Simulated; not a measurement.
Structure data:

```cif
data_structure
_symmetry_space_group_name_H-M 'P 1'
_symmetry_Int_Tables_number 1
_cell_length_a 4.3580
_cell_length_b 4.3580
_cell_length_c 4.3580
_cell_angle_alpha 90.000
_cell_angle_beta 90.000
_cell_angle_gamma 90.000
_cell_volume 82.77
loop_
_atom_site_label
_atom_site_type_symbol
_atom_site_fract_x
_atom_site_fract_y
_atom_site_fract_z
_atom_site_occupancy
Ta1 Ta 0.50000 0.00000 0.00000 1
N1 N 0.00000 0.00000 0.00000 1
Ta2 Ta 0.50000 0.50000 0.50000 1
N2 N 0.00000 0.50000 0.50000 1
Ta3 Ta 0.00000 0.00000 0.50000 1
N3 N 0.50000 0.00000 0.50000 1
Ta4 Ta 0.00000 0.50000 0.00000 1
N4 N 0.50000 0.50000 0.00000 1
```

### Say what kind of structure these coordinates give.

Its composition is TaN. Space group Fm-3m (No. 225), lattice face-centred cubic. In terms of structure types, this is rock salt (NaCl type). Counting shared atoms by their share gives 4 Ta, 4 N, or 8 atoms.

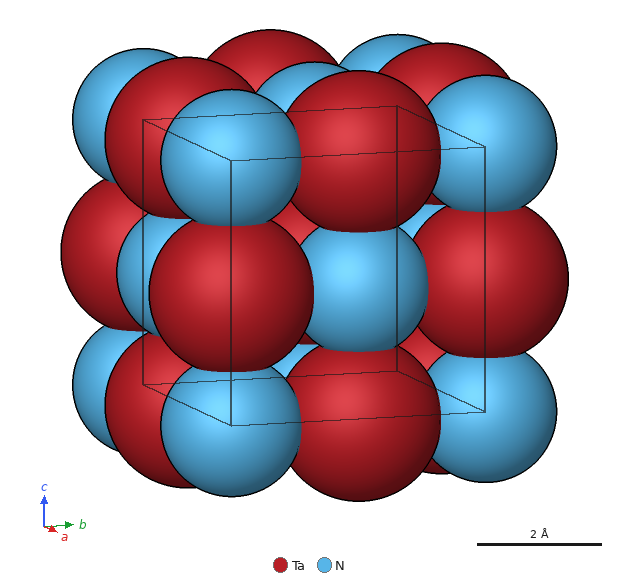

The crystal in a space-filling representation, seen slightly off an axis. The wireframe shows the conventional unit cell.

The model was built from a structure as deposited in the Crystallography Open Database. Earlier steps of the study may have refined or changed the cell and positions. It was run through an electronic-structure code as a DFT input.

At this level of theory the cell isn't at rest (compressed, at 10 GPa), so its distances can differ from those at equilibrium, the more so the softer the solid.

Timing: the r2SCAN single point behind this (2 atoms in its input) needed 12 s of wall time on one thread of Arm Neoverse N1, with a peak memory of 0.34 GiB. The command was `dft run input.yaml --threads 1 --pin off --max-ram 2560MiB --backend cpu --events-out ev --progress --plain --runs-dir out`. The host was shared, so the time is rough. The program was a development build.
